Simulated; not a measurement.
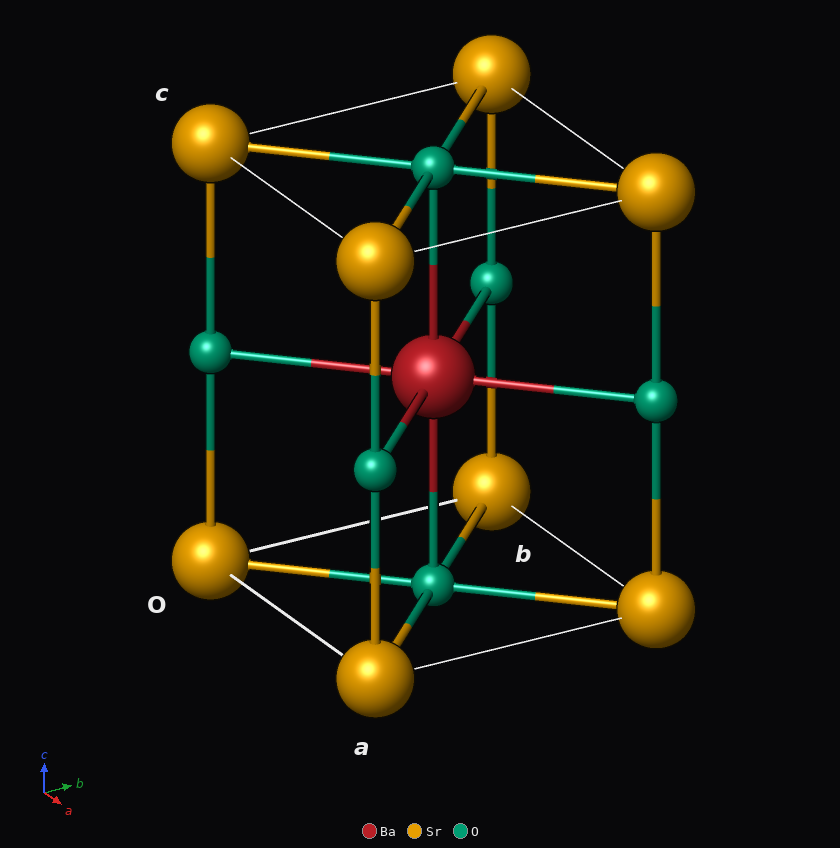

Crystal: BaSrO2, the end point of a relaxation with the program, DFT PBE, scalar-relativistic, plane waves, PAW. One unit cell is drawn above. The drawing is computed from the coordinates (standard cell, symmetry found to 0.002 Å).

```
Ba Sr O
1.0
     3.82248    0.00000    0.00000
     0.00000    3.82248    0.00000
     0.00000    0.00000    5.39868
Ba Sr O
1 1 2
Direct
  0.50000 0.50000 0.50000
  0.00000 0.00000 0.00000
  0.50000 0.50000 0.00000
  0.00000 0.00000 0.50000
```

What is its point group?

4/mmm (D4h), order 16, tetragonal system: one fourfold axis, four twofold axes, five mirror planes, an inversion centre.

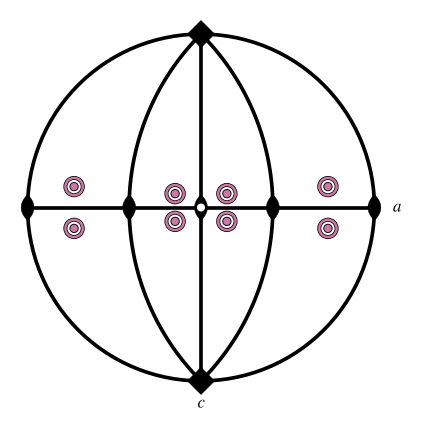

Stereographic projection: filled dots lie in the upper hemisphere, open rings in the lower; heavy lines are mirror planes (a heavy rim: a mirror in the plane of the page); lens, triangle, square and hexagon are 2-, 3-, 4- and 6-fold axes, a lens in an open square is −4, a triangle in an open hexagon −6; thin dashed diameters join the ends of axes that lie in the page; a small open circle marks inversion. The poles are one general form. The b axis points at the viewer.

What does this class allow?

Class 4/mmm is centrosymmetric, so neither piezoelectric nor pyroelectric; it is not chiral. Its Laue class is 4/mmm.

Timing: a run of the PBE cell relaxation behind this (4 atoms in its input) needed 49 s (wall time) on one thread of Arm Neoverse V1. Launch command: `dft run input.yaml --threads 1 --pin off --max-ram 2560MiB --backend cpu --events-out ev --progress --plain --runs-dir out`. The host was shared with other jobs. The program was a development build.
